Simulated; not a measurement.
Take the following structure.

```cif
data_structure
_symmetry_space_group_name_H-M 'P 1'
_symmetry_Int_Tables_number 1
_cell_length_a 3.9549
_cell_length_b 3.9549
_cell_length_c 3.9549
_cell_angle_alpha 90.000
_cell_angle_beta 90.000
_cell_angle_gamma 90.000
_cell_volume 61.86
loop_
_atom_site_label
_atom_site_type_symbol
_atom_site_fract_x
_atom_site_fract_y
_atom_site_fract_z
_atom_site_occupancy
Pt1 Pt 0.00000 0.00000 0.00000 1
Pt2 Pt 0.00000 0.50000 0.50000 1
Pt3 Pt 0.50000 0.00000 0.50000 1
Pt4 Pt 0.50000 0.50000 0.00000 1
```

**Before looking at a picture, describe the arrangement of atoms.**

The element is platinum. It is face-centred cubic, space group Fm-3m (No. 225). The prototype is face-centred cubic (Cu type). The cell holds four atoms. The neighbours of Pt are twelve Pt in a cuboctahedral arrangement at 2.80 Å. The bonds build a three-dimensional framework.

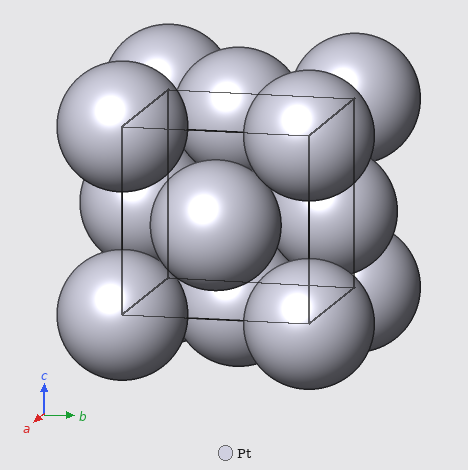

Space-filling representation of a periodic structure, projected slightly off an axis. The wireframe shows the conventional unit cell.

The starting point was a structure listed in the Materials Project. The cell was then strained or its atoms displaced on purpose. It was run through an electronic-structure code as a DFT input.

Run time: the r2SCAN single point behind this took 25 s of wall time on one thread of Intel Xeon Platinum 8488C (Sapphire Rapids), with a peak memory of 0.83 GiB. Launch command: `dft run input.yaml --threads 1 --pin off --max-ram 2560MiB --backend cpu --events-out ev --progress --plain --runs-dir out`. The host was shared with other jobs. The program was a development build.
